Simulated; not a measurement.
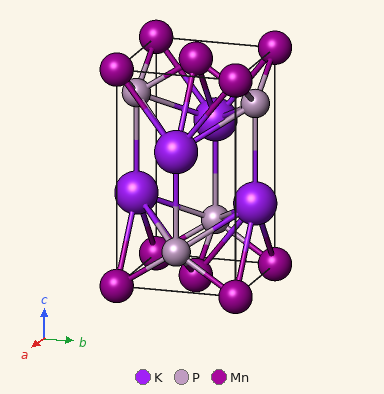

Structure drawing (ball-and-stick), viewed slightly off an axis. Thin lines show the simulation cell, with boundary atoms drawn in all their periodic places.

```xyz
6
Lattice="4.2351 0.0000 0.0000 0.0000 4.2351 0.0000 0.0000 0.0000 7.6173" Properties=species:S:1:pos:R:3 pbc="T T T"
K     0.0000    2.1176    4.9055
K     2.1176    0.0000    2.7117
P     0.0000    2.1176    1.3863
P     2.1176    0.0000    6.2309
Mn    0.0000    0.0000    0.0000
Mn    2.1176    2.1176    0.0000
```

All computed values are from DFT, PAW plane waves, HSE06. Settings: a cutoff energy of 420 eV, a 3×3×1 grid in reciprocal space, Gaussian smearing of 0.094 eV, no spin polarisation (a spin-restricted run, not always the ground state). The pressure of the cell is -11 GPa.

Q: State the Bader charges by element.

A: K +0.73 e; Mn +0.60 e; P -1.32 e.

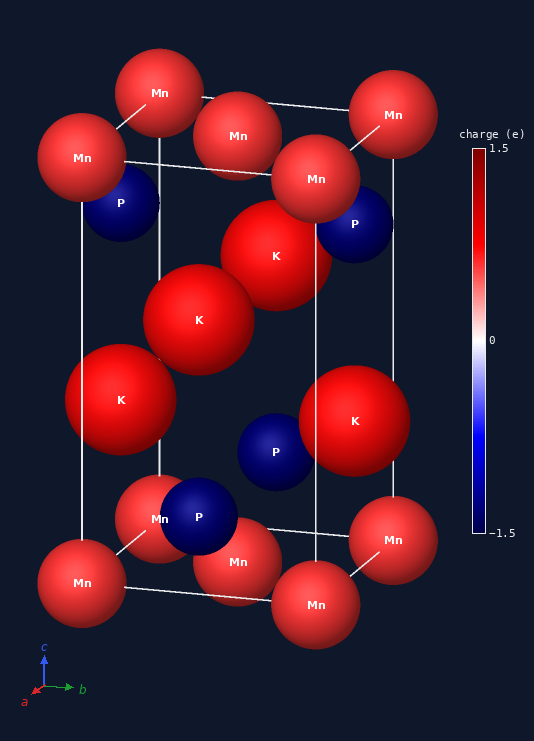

The atoms coloured by those charges.

Where the cell comes from: a structure as deposited in the Crystallography Open Database. No relaxation was applied. It went into a calculation with the program.

At this level of theory the cell isn't at rest (stretched, at -11 GPa and force components up to 1.9 eV/Å), so its distances can differ from those at equilibrium, the more so the softer the solid.

Cost: the run behind this (6 atoms in its input) needed 32 s (wall time) on 2 threads of Intel Xeon Platinum 8488C (Sapphire Rapids), with a peak memory of 0.78 GiB. Command: `dft run input.yaml --threads 2 --pin off --max-ram 5120MiB --backend cpu --events-out ev --progress --plain --runs-dir out`. The host was shared with other jobs. The program was a development build.
